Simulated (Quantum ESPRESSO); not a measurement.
## Geometry relaxation, with input and output: TaRu (part 1 of 2)

TaRu (2 atoms in the cell), computed with Kohn-Sham DFT of a periodic cell, PBEsol, GBRV 1.5 PBEsol, no spin polarisation (Quantum ESPRESSO 7.5).

The structure derives from an entry of the Crystallography Open Database.

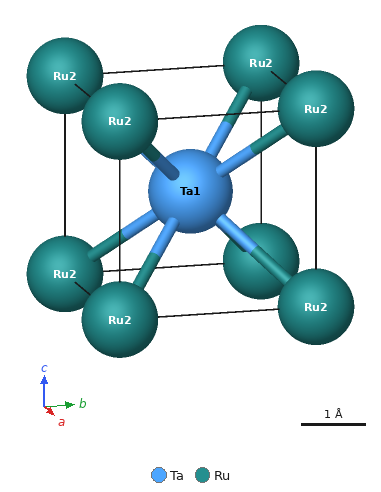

Figure 1. The starting structure (ball-and-stick view of the cell of the calculation, seen slightly off an axis; atoms are numbered from 1 in the order of the input). An atom can appear more than once, as a periodic image. Near neighbours in the periodic cell (some may lie outside the picture): Ta has 8 Ru at 2.76 Å; Ru has 8 Ta at 2.76 Å.

**Input file**
```
&CONTROL
  calculation = 'relax'
  prefix = 'pwscf'
  outdir = './tmp'
  pseudo_dir = './pseudo'
  tprnfor = .true.
  tstress = .true.
  disk_io = 'low'
  nstep = 40
  forc_conv_thr = 0.0004
  etot_conv_thr = 1d-05
/
&SYSTEM
  ibrav = 0
  A = 3.187
  nat = 2
  ntyp = 2
  ecutwfc = 56
  ecutrho = 448
  nbnd = 22
  occupations = 'smearing'
  smearing = 'fd'
  degauss = 0.00367493
/
&ELECTRONS
  conv_thr = 4d-10
  electron_maxstep = 120
  mixing_beta = 0.5
/
&IONS
  ion_dynamics = 'bfgs'
/
ATOMIC_SPECIES
Ta   180.9479 ta_pbesol_v1.uspp.F.UPF
Ru   101.0700 ru_pbesol_v1.2.uspp.F.UPF
CELL_PARAMETERS alat
   1.0000000000    0.0000000000    0.0000000000
   0.0000000000    1.0000000000    0.0000000000
   0.0000000000    0.0000000000    1.0000000000
ATOMIC_POSITIONS alat
Ta     0.5000000000    0.5000000000    0.5000000000
Ru     0.0000000000    0.0000000000    0.0000000000
K_POINTS automatic
8 8 8 0 0 0
```

Launched with:
```bash
OMP_NUM_THREADS=1 mpirun -n 2 pw.x -nk 2 -in pw.in > pw.out
```

**The program's output**
```
This program is part of the open-source Quantum ESPRESSO suite
     for quantum simulation of materials; please cite
         "P. Giannozzi et al., J. Phys.:Condens. Matter 21 395502 (2009);
         "P. Giannozzi et al., J. Phys.:Condens. Matter 29 465901 (2017);
         "P. Giannozzi et al., J. Chem. Phys. 152 154105 (2020);
          URL
     in publications or presentations arising from this work. More details at

     Message from routine setup:
     using ibrav=0 with symmetry is DISCOURAGED, use correct ibrav instead

     K-points division:     npool     =       2
     Subspace diagonalization in iterative solution of the eigenvalue problem:
     a serial algorithm will be used

     G-vector sticks info
     --------------------
     sticks:   dense  smooth     PW     G-vecs:    dense   smooth      PW
     Sum        1305     657    197                35033    12293    2109

     Using Slab Decomposition

     bravais-lattice index     =            0
     lattice parameter (alat)  =       6.0226  a.u.
     unit-cell volume          =     218.4453 (a.u.)^3
     number of atoms/cell      =            2
     number of atomic types    =            2
     number of electrons       =        29.00
     number of Kohn-Sham states=           22
     kinetic-energy cutoff     =      56.0000  Ry
     charge density cutoff     =     448.0000  Ry
     scf convergence threshold =      4.0E-10
     mixing beta               =       0.5000
     number of iterations used =            8  plain     mixing
     energy convergence thresh.=      1.0E-05
     force convergence thresh. =      4.0E-04
     Exchange-correlation= SLA  PW   PSX  PSC
                           (   1   4  10   8   0   0   0)
     nstep                     =           40

     celldm(1)=   6.022557  celldm(2)=   0.000000  celldm(3)=   0.000000
     celldm(4)=   0.000000  celldm(5)=   0.000000  celldm(6)=   0.000000

     crystal axes: (cart. coord. in units of alat)
               a(1) = (   1.000000   0.000000   0.000000 )
               a(2) = (   0.000000   1.000000   0.000000 )
               a(3) = (   0.000000   0.000000   1.000000 )

     reciprocal axes: (cart. coord. in units 2 pi/alat)
               b(1) = (  1.000000  0.000000  0.000000 )
               b(2) = (  0.000000  1.000000  0.000000 )
               b(3) = (  0.000000  0.000000  1.000000 )

     PseudoPot. # 1 for Ta read from file:
     ta_pbesol_v1.uspp.F.UPF
     Pseudo is Ultrasoft + core correction, Zval = 13.0
     Generated by new atomic code, or converted to UPF format
     Using radial grid of  921 points,  7 beta functions with:
                l(1) =   0
                l(2) =   0
                l(3) =   1
                l(4) =   1
                l(5) =   2
                l(6) =   2
                l(7) =   3
     Q(r) pseudized with  6 coefficients,  rinner =    1.300   1.300   1.300
                                                       1.300   1.300   1.300
                                                       1.300

     PseudoPot. # 2 for Ru read from file:
     ru_pbesol_v1.2.uspp.F.UPF
     Pseudo is Ultrasoft + core correction, Zval = 16.0
     Generated by new atomic code, or converted to UPF format
     Using radial grid of  967 points,  6 beta functions with:
                l(1) =   0
                l(2) =   0
                l(3) =   1
                l(4) =   1
                l(5) =   2
                l(6) =   2
     Q(r) pseudized with  8 coefficients,  rinner =    1.300   1.300   1.300
                                                       1.300   1.300

     atomic species   valence    mass     pseudopotential
     Ta               13.00   180.94790     Ta( 1.00)
     Ru               16.00   101.07000     Ru( 1.00)

     48 Sym. Ops., with inversion, found

   Cartesian axes

     site n.     atom                  positions (alat units)
         1        Ta     tau(   1) = (   0.5000000   0.5000000   0.5000000  )
         2        Ru     tau(   2) = (   0.0000000   0.0000000   0.0000000  )

     number of k points=    35  Fermi-Dirac smearing, width (Ry)=  0.0037
                       cart. coord. in units 2pi/alat
        k(    1) = (   0.0000000   0.0000000   0.0000000), wk =   0.0039062
        k(    2) = (   0.0000000   0.0000000   0.1250000), wk =   0.0234375
        k(    3) = (   0.0000000   0.0000000   0.2500000), wk =   0.0234375
        k(    4) = (   0.0000000   0.0000000   0.3750000), wk =   0.0234375
        k(    5) = (   0.0000000   0.0000000  -0.5000000), wk =   0.0117188
        k(    6) = (   0.0000000   0.1250000   0.1250000), wk =   0.0468750
        k(    7) = (   0.0000000   0.1250000   0.2500000), wk =   0.0937500
        k(    8) = (   0.0000000   0.1250000   0.3750000), wk =   0.0937500
        k(    9) = (   0.0000000   0.1250000  -0.5000000), wk =   0.0468750
        k(   10) = (   0.0000000   0.2500000   0.2500000), wk =   0.0468750
        k(   11) = (   0.0000000   0.2500000   0.3750000), wk =   0.0937500
        k(   12) = (   0.0000000   0.2500000  -0.5000000), wk =   0.0468750
        k(   13) = (   0.0000000   0.3750000   0.3750000), wk =   0.0468750
        k(   14) = (   0.0000000   0.3750000  -0.5000000), wk =   0.0468750
        k(   15) = (   0.0000000  -0.5000000  -0.5000000), wk =   0.0117188
        k(   16) = (   0.1250000   0.1250000   0.1250000), wk =   0.0312500
        k(   17) = (   0.1250000   0.1250000   0.2500000), wk =   0.0937500
        k(   18) = (   0.1250000   0.1250000   0.3750000), wk =   0.0937500
        k(   19) = (   0.1250000   0.1250000  -0.5000000), wk =   0.0468750
        k(   20) = (   0.1250000   0.2500000   0.2500000), wk =   0.0937500
        k(   21) = (   0.1250000   0.2500000   0.3750000), wk =   0.1875000
        k(   22) = (   0.1250000   0.2500000  -0.5000000), wk =   0.0937500
        k(   23) = (   0.1250000   0.3750000   0.3750000), wk =   0.0937500
        k(   24) = (   0.1250000   0.3750000  -0.5000000), wk =   0.0937500
        k(   25) = (   0.1250000  -0.5000000  -0.5000000), wk =   0.0234375
        k(   26) = (   0.2500000   0.2500000   0.2500000), wk =   0.0312500
        k(   27) = (   0.2500000   0.2500000   0.3750000), wk =   0.0937500
        k(   28) = (   0.2500000   0.2500000  -0.5000000), wk =   0.0468750
        k(   29) = (   0.2500000   0.3750000   0.3750000), wk =   0.0937500
        k(   30) = (   0.2500000   0.3750000  -0.5000000), wk =   0.0937500
        k(   31) = (   0.2500000  -0.5000000  -0.5000000), wk =   0.0234375
        k(   32) = (   0.3750000   0.3750000   0.3750000), wk =   0.0312500
        k(   33) = (   0.3750000   0.3750000  -0.5000000), wk =   0.0468750
        k(   34) = (   0.3750000  -0.5000000  -0.5000000), wk =   0.0234375
        k(   35) = (  -0.5000000  -0.5000000  -0.5000000), wk =   0.0039062

     Dense  grid:    35033 G-vectors     FFT dimensions: (  45,  45,  45)

     Smooth grid:    12293 G-vectors     FFT dimensions: (  30,  30,  30)

     Initial potential from superposition of free atoms

     starting charge      27.9990, renormalised to      29.0000

     negative rho (up, down):  1.717E-01 0.000E+00
     Starting wfcs are   26 randomized atomic wfcs

     Self-consistent Calculation

     iteration #  1     ecut=    56.00 Ry     beta= 0.50
     Davidson diagonalization with overlap
     ethr =  1.00E-02,  avg # of iterations =  2.7

     negative rho (up, down):  1.727E-01 0.000E+00

     total energy              =    -335.67779090 Ry
     estimated scf accuracy    <       1.03512298 Ry

     iteration #  2     ecut=    56.00 Ry     beta= 0.50
     Davidson diagonalization with overlap
     ethr =  3.57E-03,  avg # of iterations =  2.0

     negative rho (up, down):  1.715E-01 0.000E+00

     total energy              =    -335.65380022 Ry
     estimated scf accuracy    <       2.74838785 Ry

     iteration #  3     ecut=    56.00 Ry     beta= 0.50
     Davidson diagonalization with overlap
     ethr =  3.57E-03,  avg # of iterations =  1.9

     negative rho (up, down):  1.729E-01 0.000E+00

     total energy              =    -336.01963524 Ry
     estimated scf accuracy    <       0.10759370 Ry

     iteration #  4     ecut=    56.00 Ry     beta= 0.50
     Davidson diagonalization with overlap
     ethr =  3.71E-04,  avg # of iterations =  1.4

     negative rho (up, down):  1.734E-01 0.000E+00

     total energy              =    -336.03350267 Ry
     estimated scf accuracy    <       0.01307371 Ry

     iteration #  5     ecut=    56.00 Ry     beta= 0.50
     Davidson diagonalization with overlap
     ethr =  4.51E-05,  avg # of iterations =  1.8

     negative rho (up, down):  1.738E-01 0.000E+00

     total energy              =    -336.03564949 Ry
     estimated scf accuracy    <       0.00507026 Ry

     iteration #  6     ecut=    56.00 Ry     beta= 0.50
     Davidson diagonalization with overlap
     ethr =  1.75E-05,  avg # of iterations =  1.6

     negative rho (up, down):  1.738E-01 0.000E+00

     total energy              =    -336.03611745 Ry
     estimated scf accuracy    <       0.00000318 Ry

     iteration #  7     ecut=    56.00 Ry     beta= 0.50
     Davidson diagonalization with overlap
     ethr =  1.10E-08,  avg # of iterations =  3.9

     negative rho (up, down):  1.738E-01 0.000E+00

     total energy              =    -336.03612032 Ry
     estimated scf accuracy    <       0.00000390 Ry

     iteration #  8     ecut=    56.00 Ry     beta= 0.50
     Davidson diagonalization with overlap
     ethr =  1.10E-08,  avg # of iterations =  1.6

     negative rho (up, down):  1.739E-01 0.000E+00

     total energy              =    -336.03612087 Ry
     estimated scf accuracy    <       0.00000094 Ry

     iteration #  9     ecut=    56.00 Ry     beta= 0.50
     Davidson diagonalization with overlap
     ethr =  3.26E-09,  avg # of iterations =  1.4

     negative rho (up, down):  1.739E-01 0.000E+00

     total energy              =    -336.03612098 Ry
     estimated scf accuracy    <          4.2E-10 Ry

     iteration # 10     ecut=    56.00 Ry     beta= 0.50
     Davidson diagonalization with overlap
     ethr =  1.43E-12,  avg # of iterations =  4.3

     negative rho (up, down):  1.738E-01 0.000E+00

     total energy              =    -336.03612098 Ry
     estimated scf accuracy    <          3.3E-09 Ry

     iteration # 11     ecut=    56.00 Ry     beta= 0.50
     Davidson diagonalization with overlap
     ethr =  1.43E-12,  avg # of iterations =  2.0

     negative rho (up, down):  1.738E-01 0.000E+00

     End of self-consistent calculation

          k = 0.0000 0.0000 0.0000 (  1551 PWs)   bands (ev):

   -52.0818 -47.6771 -22.0747 -22.0747 -22.0747 -13.9912 -13.9912 -13.9912
    12.2025  15.2054  15.2054  18.6877  18.6877  18.6877  22.0012  22.0012
    25.0103  25.0103  25.0103  28.8867  28.8867  28.8867

          k = 0.0000 0.0000 0.1250 (  1547 PWs)   bands (ev):

   -52.0805 -47.6759 -22.0879 -22.0721 -22.0721 -14.0389 -13.9912 -13.9912
    12.5428  15.3760  15.4575  18.6589  18.6589  18.7988  21.6153  22.1334
    24.0194  24.0194  24.7778  27.8713  30.2393  30.2393

          k = 0.0000 0.0000 0.2500 (  1526 PWs)   bands (ev):

   -52.0774 -47.6729 -22.1198 -22.0659 -22.0659 -14.1525 -13.9911 -13.9911
    13.4861  15.8730  16.0616  18.6206  18.6206  19.1002  20.6362  22.3677
    22.5248  22.5248  24.1959  26.1134  32.7974  32.7974

          k = 0.0000 0.0000 0.3750 (  1534 PWs)   bands (ev):

   -52.0744 -47.6699 -22.1515 -22.0596 -22.0596 -14.2641 -13.9911 -13.9911
    14.7878  16.5156  16.6282  18.6455  18.6455  19.4432  19.4713  21.4089
    21.4089  22.1375  23.5598  25.2763  35.5938  35.5939

          k = 0.0000 0.0000-0.5000 (  1542 PWs)   bands (ev):

   -52.0731 -47.6687 -22.1646 -22.0571 -22.0571 -14.3097 -13.9911 -13.9911
    15.7743  16.3252  17.2137  18.6867  18.6867  18.6870  19.6583  20.9805
    20.9805  21.7878  23.2671  25.3087  35.0236  35.6624

          k = 0.0000 0.1250 0.1250 (  1534 PWs)   bands (ev):
```

Cost: the PBEsol relaxation behind this (2 atoms in its input) took 14 s on 2 MPI ranks of Arm Neoverse V2. The host was shared with other jobs, which can slow a run.
